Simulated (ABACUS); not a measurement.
# PbSe (Clausthalite) (Fm-3m) in ABACUS: reference runs

Aim: a first look at PbSe (Clausthalite) with PBEsol, on the cell as given.

All numbers are computed with ABACUS 3.10.1; they aren't measurements. Logs are shortened: lines on timing, memory, paths and dates and some standing lists are left out, and cuts for length are marked.

**Experimental background.**

From a printed reference work, monograph, for a bulk crystal of PbSe at 300 K: band gap 0.28 eV (direct).

How close the calculation comes is told below.

### 1 Starting point

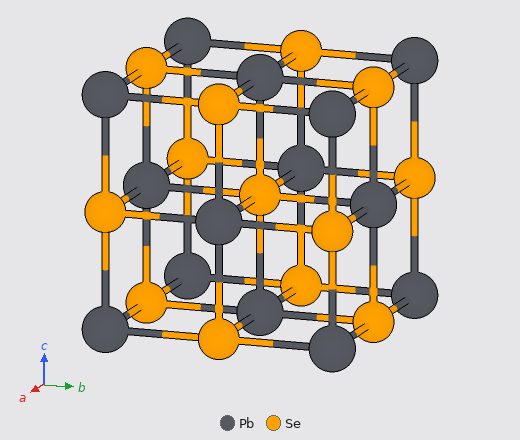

The structure, seen slightly off an axis (lead dark grey, selenium orange).

### 2 Single point, PBEsol

The input, INPUT:

```
INPUT_PARAMETERS
suffix              PbSe
calculation         scf
basis_type          pw
pseudo_dir          ./
symmetry            1
dft_functional      pbesol
ecutwfc             87
pseudo_rcut         7
nspin               1
nbands              19
ks_solver           dav
smearing_method     fd
smearing_sigma      0.00367493
scf_thr             1e-08
scf_nmax            100
mixing_type         broyden
mixing_beta         0.7
cal_force           1
cal_stress          1
kpar                4
```

The input, STRU:

```
ATOMIC_SPECIES
Pb 207.2000 Pb.upf
Se 78.9710 Se.upf

LATTICE_CONSTANT
1.8897261246

LATTICE_VECTORS
0.0000000000 3.0606500000 3.0606500000
3.0606500000 0.0000000000 3.0606500000
3.0606500000 3.0606500000 0.0000000000

ATOMIC_POSITIONS
Direct

Pb
0.0
1
0.0000000000 0.0000000000 0.0000000000 1 1 1

Se
0.0
1
0.5000000000 0.5000000000 0.5000000000 1 1 1
```

The input, KPT:

```
K_POINTS
0
Gamma
8 8 8 0 0 0
```

Potentials or basis: PseudoDojo NC SR 0.4.1 PBEsol standard, plane waves.

Run with:

```bash
> OMP_NUM_THREADS=1 mpirun -np 4 abacus > log
```

running log:

```text
ABACUS v3.10.1

               Atomic-orbital Based Ab-initio Computation at UStc

 ------------------------------------------------------------------------------------

 READING GENERAL INFORMATION
                           global_out_dir = OUT.PbSe/
                           global_in_card = INPUT
                               pseudo_dir = ./
                              orbital_dir =
                                    DSIZE = 4
                                    GSIZE = 1
[... 5 lines left out ...]

 READING ATOM TYPE 1
                               atom label = Pb
                      L=0, number of zeta = 1
                      L=1, number of zeta = 1
                      L=2, number of zeta = 1
             number of atom for this type = 1

 READING ATOM TYPE 2
                               atom label = Se
                      L=0, number of zeta = 1
                      L=1, number of zeta = 1
                      L=2, number of zeta = 1
             number of atom for this type = 1

                        TOTAL ATOM NUMBER = 2
DIRECT COORDINATES
    atom                   x                   y                   z     mag                  vx                  vy                  vz
taud_Pb1            0.0000000000        0.0000000000        0.0000000000  0.0000        0.0000000000        0.0000000000        0.0000000000
taud_Se1            0.5000000000        0.5000000000        0.5000000000  0.0000        0.0000000000        0.0000000000        0.0000000000

                          Volume (Bohr^3) = 386.961
                             Volume (A^3) = 57.3417

 Lattice vectors: (Cartesian coordinate: in unit of a_0)
                   +0            +3.06065            +3.06065
             +3.06065                  +0            +3.06065
             +3.06065            +3.06065                  +0
 Reciprocal vectors: (Cartesian coordinate: in unit of 2 pi/a_0)
            -0.163364           +0.163364           +0.163364
            +0.163364           -0.163364           +0.163364
            +0.163364           +0.163364           -0.163364
 The esolver type has been set to : ksdft_pw

                PAO radial cut off (Bohr) = 7

 Read in pseudopotential file is Pb.upf
                     pseudopotential type = NC
          exchange-correlation functional = PBESOL
                 nonlocal core correction = 1
                        valence electrons = 14
                                     lmax = 2
                           number of zeta = 3
                     number of projectors = 6
                           L of projector = 0
[... 5 lines left out ...]
                PAO radial cut off (Bohr) = 7

 Read in pseudopotential file is Se.upf
                     pseudopotential type = NC
          exchange-correlation functional = PBESOL
                 nonlocal core correction = 1
                        valence electrons = 16
                                     lmax = 2
                           number of zeta = 3
                     number of projectors = 6
                           L of projector = 0
                           L of projector = 0
                           L of projector = 1
                           L of projector = 1
                           L of projector = 2
                           L of projector = 2
     initial pseudo atomic orbital number = 18

 SETUP THE ELECTRONS NUMBER
            electron number of element Pb = 14
      total electron number of element Pb = 14
            electron number of element Se = 16
      total electron number of element Se = 16
            AUTOSET number of electrons:  = 30
                           occupied bands = 15
                                   NBANDS = 19
                                   NLOCAL = 18

%%%%%%%%%%%%%%%%%%%%%%%%%%%%%%%%%%%%%%%%%%%%%%%%%%%%%%%%%%%%%%%%%%%%%%%%%%%%%%%%%%%%%%%%%%%%%%%%%%%%%%%%%%
 Warning: the number of valence electrons in pseudopotential > 4 for Pb: [Xe] 4f14 5d10 6s2 6p2
 Warning: the number of valence electrons in pseudopotential > 6 for Se: [Ar] 3d10 4s2 4p4
 Pseudopotentials with additional electrons can yield (more) accurate outcomes, but may be less efficient.
 If you're confident that your chosen pseudopotential is appropriate, you can safely ignore this warning.
%%%%%%%%%%%%%%%%%%%%%%%%%%%%%%%%%%%%%%%%%%%%%%%%%%%%%%%%%%%%%%%%%%%%%%%%%%%%%%%%%%%%%%%%%%%%%%%%%%%%%%%%%%

 SETUP THE PLANE WAVE BASIS
 energy cutoff for charge/potential (unit:Ry) = 348
            fft grid for charge/potential = [ 50, 50, 50 ]
                        fft grid division = [ 1, 1, 1 ]
        big fft grid for charge/potential = [ 50, 50, 50 ]
                                     nbxx = 125000
                                     nrxx = 125000

 SETUP PLANE WAVES FOR CHARGE/POTENTIAL
                    number of plane waves = 42615
                         number of sticks = 1615

 PARALLEL PW FOR CHARGE/POTENTIAL
     PROC   COLUMNS(POT)             PW
        1           1615          42615
 --------------- sum -------------------
        1           1615          42615
                            number of |g| = 396
                                  max |g| = 31.4649
                                  min |g| = 0

----------- Double Check Mixing Parameters Begin ------------
mixing_type: broyden
mixing_beta: 0.7
mixing_gg0: 1
mixing_gg0_min: 0.1
mixing_ndim: 8
----------- Double Check Mixing Parameters End ------------

 LATTICE VECTORS: (CARTESIAN COORDINATE: IN UNIT OF A0)
                   +0            +3.06065            +3.06065
             +3.06065                  +0            +3.06065
             +3.06065            +3.06065                  +0
                       right hand lattice = 1
                                   NORM_A = 4.32841
                                   NORM_B = 4.32841
                                   NORM_C = 4.32841
                           ALPHA (DEGREE) = 60
                           BETA  (DEGREE) = 60
                           GAMMA (DEGREE) = 60

 The lattice vectors have been changed (STRU_SIMPLE.cif)

(for optimal symmetric configuration:)
                             BRAVAIS TYPE = 3
                     BRAVAIS LATTICE NAME = 03. Cubic F (face-centered)
                                    ibrav = 3
                                    IBRAV = 3
                                  BRAVAIS = FACE CENTERED CUBIC
                       LATTICE CONSTANT A = 6.1213
Original cell was already a primitive cell.
                        ROTATION MATRICES = 48
              PURE POINT GROUP OPERATIONS = 48
                   SPACE GROUP OPERATIONS = 48
                              POINT GROUP = O_h
               POINT GROUP IN SPACE GROUP = O_h

 SETUP K-POINTS
                                    nspin = 1
                   Input type of k points = Monkhorst-Pack(Gamma)
                                   nkstot = 512
                       right hand lattice = 1
(for reciprocal lattice: )
                             BRAVAIS TYPE = 2
                     BRAVAIS LATTICE NAME = 02. Cubic I (body-centered)
                                    ibrav = 2
                       right hand lattice = 1
(for k-lattice: )
                             BRAVAIS TYPE = 2
                     BRAVAIS LATTICE NAME = 02. Cubic I (body-centered)
                                    ibrav = 2
                       right hand lattice = 1
                        ROTATION MATRICES = 48
                               nkstot_ibz = 29
K-POINTS REDUCTION ACCORDING TO SYMMETRY
     IBZ    DIRECT_X    DIRECT_Y    DIRECT_Z  WEIGHT  ibz2bz
       1  0.00000000  0.00000000  0.00000000  0.0020       0
       2  0.12500000  0.12500000  0.12500000  0.0156       1
       3  0.25000000  0.25000000  0.25000000  0.0156       2
       4  0.37500000  0.37500000  0.37500000  0.0156       3
       5  0.50000000  0.50000000  0.50000000  0.0078       4
       6  0.12500000  0.12500000  0.00000000  0.0117       9
[... 21 lines left out ...]
      28 -0.12500000  0.50000000  0.37500000  0.0234     101
      29  0.50000000  0.25000000 -0.25000000  0.0117     166

                               nkstot now = 29
[... K-POINTS DIRECT COORDINATES: 29 rows ...]

           k-point number in this process = 8
       minimum distributed K point number = 7
[... stars of the k points ...]

[... K-POINTS CARTESIAN COORDINATES: 8 rows ...]

[... K-POINTS DIRECT COORDINATES: 8 rows ...]

 SETUP PLANE WAVES FOR WAVE FUNCTIONS
     energy cutoff for wavefunc (unit:Ry) = 87
              fft grid for wave functions = [ 50, 50, 50 ]
                    number of plane waves = 6183
                         number of sticks = 439

 PARALLEL PW FOR WAVE FUNCTIONS
     PROC   COLUMNS(POT)             PW
        1            439           6183
 --------------- sum -------------------
        1            439           6183

 SETUP NONLOCAL PSEUDOPOTENTIALS IN PLANE WAVE BASIS
 Pb non-local projectors:
 projector 1 L=0
 projector 2 L=0
 projector 3 L=1
 projector 4 L=1
 projector 5 L=2
 projector 6 L=2
 Se non-local projectors:
 projector 1 L=0
 projector 2 L=0
 projector 3 L=1
 projector 4 L=1
 projector 5 L=2
 projector 6 L=2
      TOTAL NUMBER OF NONLOCAL PROJECTORS = 36

 Init Non-Local PseudoPotential table :
 Init Non-Local-Pseudopotential done.

                                     npwx = 5342

 Make real space PAO into reciprocal space.
       max mesh points in Pseudopotential = 701
     dq(describe PAO in reciprocal space) = 0.01
                                    max q = 1124

 number of pseudo atomic orbitals for Pb is 3
WARNING: norm of atomic wavefunction # 2 of atomic type Pb is 0.999895, renormalized
WARNING: norm of atomic wavefunction # 3 of atomic type Pb is 0.990856, renormalized

 number of pseudo atomic orbitals for Se is 3
WARNING: norm of atomic wavefunction # 2 of atomic type Se is 0.999994, renormalized
WARNING: norm of atomic wavefunction # 3 of atomic type Se is 0.999458, renormalized

 -------------------------------------------
 SELF-CONSISTENT
 -------------------------------------------
                                 init_chg = atomic

 PW ALGORITHM --------------- ION=   1  ELEC=   1--------------------------------

 Notice: Threshold on eigenvalues was too large.
 hsover_error=0.3 > DRHO=0.0725694
 Origin diag ethr = 0.01
 New diag ethr = 0.000241898

 Density error is 0.0717673188131
                          Error Threshold = 0.000241898049092
----------------------------------------------------------
     Energy           Rydberg                 eV
----------------------------------------------------------
 E_KohnSham     -382.8144754845      -5208.4581434704
 E_Harris       -381.2290377548      -5186.8871565229
 E_Fermi        0.6823393973         9.2837037726
----------------------------------------------------------
[... 63 lines left out ...]
 Density error is 4.40787373597e-09
                          Error Threshold = 1.88171713564e-10
----------------------------------------------------------
     Energy           Rydberg                 eV
----------------------------------------------------------
 E_KohnSham     -382.8358014480      -5208.7482980890
 E_KS(sigma->0) -382.8357816137      -5208.7480282298
 E_Harris       -382.8356420649      -5208.7461295705
 E_band         -30.5738496095       -415.9785644837
 E_one_elec     -173.7825823036      -2364.4333324832
 E_Hartree      99.8645134465        1358.7264108697
 E_xc           -87.5612922434       -1191.3324987538
 E_Ewald        -221.3564006788      -3011.7083380034
 E_entropy(-TS) -0.0000396686        -0.0005397184
 E_descf        0.0000000000         0.0000000000
 E_exx          0.0000000000         0.0000000000
 E_Fermi        0.6933870171         9.4340143521
----------------------------------------------------------

 charge density convergence is achieved
 final etot is -5208.7482981 eV
 EFERMI = 9.4340143521 eV

 STATE ENERGY(eV) AND OCCUPATIONS    NSPIN == 1
 1/8 kpoint (Cartesian) = 0.0000 0.0000 0.0000 (5209 pws)
       1       -37.9775     0.00390625
       2       -37.9775     0.00390625
       3       -37.9751     0.00390625
       4       -37.9751     0.00390625
       5       -37.9751     0.00390625
       6       -7.41047     0.00390625
[... 11 lines left out ...]
      18        14.0129    6.60796e-43
      19        15.7968    2.11484e-58
[... 88 lines left out ...]
       3       -37.9751      0.0234375
       4       -37.9751      0.0234375
       5       -37.9751      0.0234375
       6       -7.41844      0.0234375
[... 11 lines left out ...]
      18        13.8655    7.56532e-41
      19        14.8374    2.73204e-49

[... levels at 2 further k points ...]

------------------------------------------------------------------------------------------
 TOTAL-FORCE (eV/Angstrom)
------------------------------------------------------------------------------------------
                       Pb1         0.0000000000         0.0000000000         0.0000000000
                       Se1         0.0000000000         0.0000000000         0.0000000000
------------------------------------------------------------------------------------------

----------------------------------------------------------------
 TOTAL-STRESS (KBAR)
----------------------------------------------------------------
        -4.9991145838        -0.0000000000        -0.0000000000
        -0.0000000000        -4.9991145838         0.0000000000
        -0.0000000000         0.0000000000        -4.9991145838
----------------------------------------------------------------
 TOTAL-PRESSURE: -4.999115 KBAR

 --------------------------------------------
 !FINAL_ETOT_IS -5208.7482980890181352 eV
 --------------------------------------------
```

It took 14 s on 4 MPI ranks of AMD EPYC 7R43 (Zen 3), shared host; peak memory 0.48 GiB.

Results:

* Free energy: -5208.7483 eV
* Pressure: -0.5 GPa
* Band gap on the k mesh: 0.21 eV, direct

Caveat: spin-orbit coupling is left out, which as a rule narrows the gap of such compounds by several tenths of an eV.

### 3 How close it comes

Step 2. Against the measured gap of PbSe, 0.28 eV (direct; 300 K; a printed reference work, monograph), the calculated 0.21 eV is off by -0.07 eV. 2 values of this kind are on record (0.15 to 0.28 eV); this one was drawn at random. Spin-orbit coupling on Pb, Se is left out. The value is that of PBEsol on a finite k mesh, which can miss the band edges, without temperature or zero-point motion. Semilocal functionals fall short of measured gaps as a rule.
